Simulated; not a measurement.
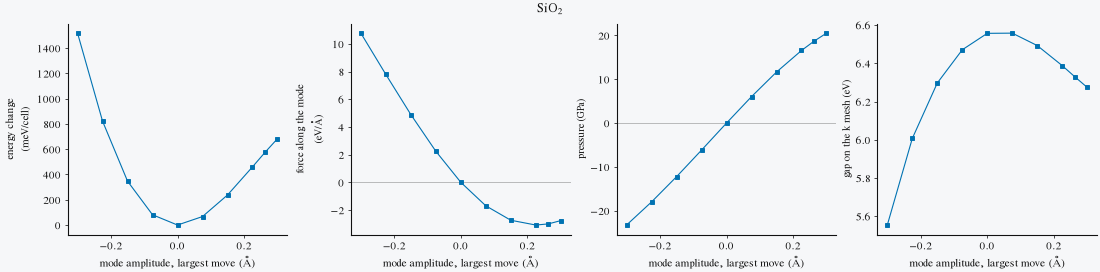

The figure shows the energy change, force along the mode, pressure and gap on the k mesh against mode amplitude for SiO₂, space group I-42d (No. 122).

Structure:
```xyz
6
Lattice="-2.4732 2.4732 3.6564 2.4732 -2.4732 3.6564 2.4732 2.4732 -3.6564" Properties=species:S:1:pos:R:3 pbc="T T T"
Si    0.0000    0.0000    0.0000
Si    0.0000    2.4732    1.8282
O     1.2366    2.9588    2.7423
O     0.4856    1.2366    0.9141
O    -1.2366    1.9877    2.7423
O    -0.4856    3.7099    0.9141
```

Displacement pattern for amplitude 1 (x, y, z for each atom, in the order of the cell):
```json
{"atom": "Si1", "x": "0.00", "y": "0.00", "z": "0.00"}
{"atom": "Si2", "x": "0.00", "y": "0.00", "z": "0.00"}
{"atom": "O3", "x": "0.00", "y": "-1.00", "z": "0.00"}
{"atom": "O4", "x": "-1.00", "y": "0.00", "z": "0.00"}
{"atom": "O5", "x": "0.00", "y": "1.00", "z": "0.00"}
{"atom": "O6", "x": "1.00", "y": "0.00", "z": "0.00"}
```

Method: a normal mode of the cell frozen into a crystal at growing amplitude, by plane-wave density functional theory with PAW datasets, free energies less that of the undisturbed cell, pressure positive in compression; scalar-relativistic. Level: r2SCAN, no spin polarisation.

wave cutoff 500 eV; k mesh 6×6×6; occupations Gaussian; smearing width 0.05 eV; k shift (0, 0, 0) (mesh steps); start relaxed.

**Is the starting structure at a minimum along this coordinate?**

Yes: the energy rises on both sides of the starting structure, which is therefore a minimum along this path.

**How does the force along the mode vary with mode amplitude?**

It goes from 10.8 eV/Å at mode amplitude −0.3000 Å to −2.8 eV/Å at 0.3000 Å, not monotonically, with a low of −3.1 eV/Å at 0.2250 Å, and changes sign near 0.000 Å.

**What does the pressure do across the range?**

It rises from −23.3 GPa at mode amplitude −0.3000 Å to 20.5 GPa at 0.3000 Å, and changes sign near 0.000 Å.

**Does the gap close anywhere in the range?**

It stays open and runs from 5.554 eV at mode amplitude −0.3000 Å to 6.274 eV at 0.3000 Å, with its largest value, 6.558 eV, at 0.0750 Å.

**What does the calculation give for the harmonic force constant k (E = k x²/2 near the start)?**

26.6 eV/Å².

Timing: 10 of the runs behind this (r2SCAN single point; inputs of 6 atoms) needed 5.5 to 24 s of wall time each (median 5.9 s), on 1 to 2 threads of Arm Neoverse V2 or Intel Xeon at 2.5 GHz (Skylake/Cascade Lake). Launch command of the longest: `dft run input.yaml --threads 1 --pin off --max-ram 2560MiB --backend cpu --events-out ev --progress --plain --runs-dir out`. The hosts were shared, and the program was a development build.
